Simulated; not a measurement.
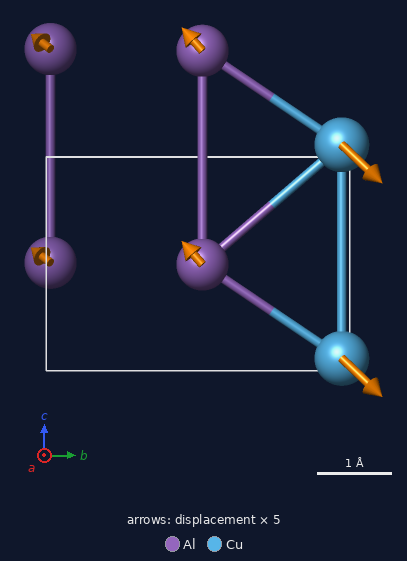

This is a relaxation of crystalline Al2Cu (set up in P1). The starting structure is drawn; orange arrows show the displacements (the part carried along by the change of the cell is left out), 5 times their true length.

The picture is a ball-and-stick view of the cell of the calculation, repeated 1 × 1 × 2 with one cell outlined, seen along the a axis.

Case: cure: more steps.

Method: DFT r2SCAN, scalar-relativistic, plane waves, PAW. Set-up: plane-wave cutoff 500 eV; k-point mesh 6 × 6 × 8; occupations gaussian; smearing width 0.1 eV; no spin polarisation; cell and atoms relaxed; force threshold 0.005 eV/Å; at most 100 steps.

What happened in the run?

Answer. The largest move relative to the cell is that of the Cu atom, 0.16 Å along [1 2 −3]. By element the largest moves are Cu 0.16 Å, Al 0.09 Å. The drawn cell changes as follows: a 4.105 → 4.129 Å (+0.6 %), b 4.105 → 4.128 Å (+0.6 %), c 2.891 → 2.798 Å (−3.2 %); the volume changes by −2.1 %. Near-neighbour distances that change, for instance: Al–Cu 2.748 → 2.494 Å, Al–Cu 2.276 → 2.494 Å, Al–Cu 2.696 → 2.494 Å, Al–Cu 2.337 → 2.494 Å. Bond angles that change, for instance: Cu–Al–Cu 168.7° → 180.0°, Cu–Al–Cu 103.2° → 111.7°, Cu–Al–Cu 172.1° → 180.0°. The space group (tolerance 0.01 Å) goes from P1 (No. 1) to P4/mmm (No. 123). Over 4 accepted moves (5 points after the start) the energy falls by 0.247 eV per cell of the calculation. Largest force component: 1.3 eV/Å at the start, 0.00012 eV/Å at the end. The pressure goes from 0.31 to 0.00 GPa. At 1 point the geometry stayed and the basis and grid were re-selected for the new cell (energy shift of 0.1 meV per cell of the calculation at most each time).

Run time: the r2SCAN cell relaxation behind this (3 atoms in its input) took 1.7 min of wall time on one thread of Intel Xeon Platinum 8375C (Ice Lake), with a peak memory of 0.64 GiB. Launch command: `dft run input.yaml --threads 1 --pin off --max-ram 2560MiB --backend cpu --events-out ev --progress --plain --runs-dir out`. The host was shared, and the program was a development build.
